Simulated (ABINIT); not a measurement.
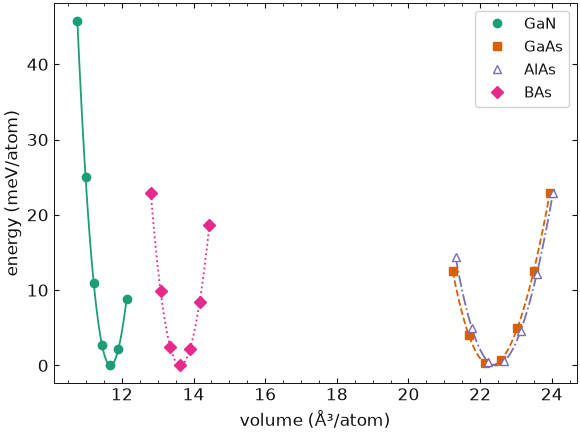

The picture above shows the energy against volume, with one curve for each compound, for AlAs, BAs, GaAs and GaN (all in space group F-43m (No. 216)).

How it was computed, with ABINIT 10.8.3: plane-wave DFT, no spin polarisation; energies at scaled volumes of the given cell, shape and fractions fixed, counted from the fit's minimum, third-order Birch-Murnaghan fit. Level: PBE with D2.

| setting | value |
| --- | --- |
| occupations | Fermi–Dirac |
| smearing width | 0.05 eV |
| potentials | JTH PAW PBE v2.0 |

Settings that differ: GaN: wave cutoff 680 eV, k mesh 10×10×10; GaAs: wave cutoff 463 eV, k mesh 8×8×8; AlAs: wave cutoff 544 eV, k mesh 8×8×8; BAs: wave cutoff 408 eV, k mesh 10×10×10.

Give the values behind the plot as a table.

GaN:
```json
{"volume (Å³/atom)": "10.76", "energy (meV/atom)": "45.81"}
{"volume (Å³/atom)": "10.99", "energy (meV/atom)": "25.04"}
{"volume (Å³/atom)": "11.21", "energy (meV/atom)": "10.92"}
{"volume (Å³/atom)": "11.44", "energy (meV/atom)": "2.73"}
{"volume (Å³/atom)": "11.67", "energy (meV/atom)": "0.02"}
{"volume (Å³/atom)": "11.90", "energy (meV/atom)": "2.16"}
{"volume (Å³/atom)": "12.13", "energy (meV/atom)": "8.79"}
```

GaAs:
```json
{"volume (Å³/atom)": "21.23", "energy (meV/atom)": "12.52"}
{"volume (Å³/atom)": "21.69", "energy (meV/atom)": "4.01"}
{"volume (Å³/atom)": "22.14", "energy (meV/atom)": "0.27"}
{"volume (Å³/atom)": "22.59", "energy (meV/atom)": "0.78"}
{"volume (Å³/atom)": "23.04", "energy (meV/atom)": "5.03"}
{"volume (Å³/atom)": "23.49", "energy (meV/atom)": "12.48"}
{"volume (Å³/atom)": "23.95", "energy (meV/atom)": "22.88"}
```

AlAs:
```json
{"volume (Å³/atom)": "21.31", "energy (meV/atom)": "14.46"}
{"volume (Å³/atom)": "21.77", "energy (meV/atom)": "4.99"}
{"volume (Å³/atom)": "22.22", "energy (meV/atom)": "0.52"}
{"volume (Å³/atom)": "22.67", "energy (meV/atom)": "0.53"}
{"volume (Å³/atom)": "23.13", "energy (meV/atom)": "4.55"}
{"volume (Å³/atom)": "23.58", "energy (meV/atom)": "12.15"}
{"volume (Å³/atom)": "24.04", "energy (meV/atom)": "22.95"}
```

BAs:
```json
{"volume (Å³/atom)": "12.81", "energy (meV/atom)": "22.85"}
{"volume (Å³/atom)": "13.08", "energy (meV/atom)": "9.86"}
{"volume (Å³/atom)": "13.35", "energy (meV/atom)": "2.41"}
{"volume (Å³/atom)": "13.63", "energy (meV/atom)": "-0.01"}
{"volume (Å³/atom)": "13.90", "energy (meV/atom)": "2.18"}
{"volume (Å³/atom)": "14.17", "energy (meV/atom)": "8.48"}
{"volume (Å³/atom)": "14.44", "energy (meV/atom)": "18.60"}
```

Limits of the calculation: pressures at fixed basis lie under the slope of the energies; the cutoff is too low for a sound stress, which is left out (GaN).

Run times: 4 timed runs behind this (PBE+D2 equation of state; inputs of 2 atoms) took 55 s to 1.9 min of wall time each, on one thread of Arm Neoverse V1 or Arm Neoverse V2. Launch command: `abinit run.abi > log 2>&1`. The hosts were shared with other jobs.
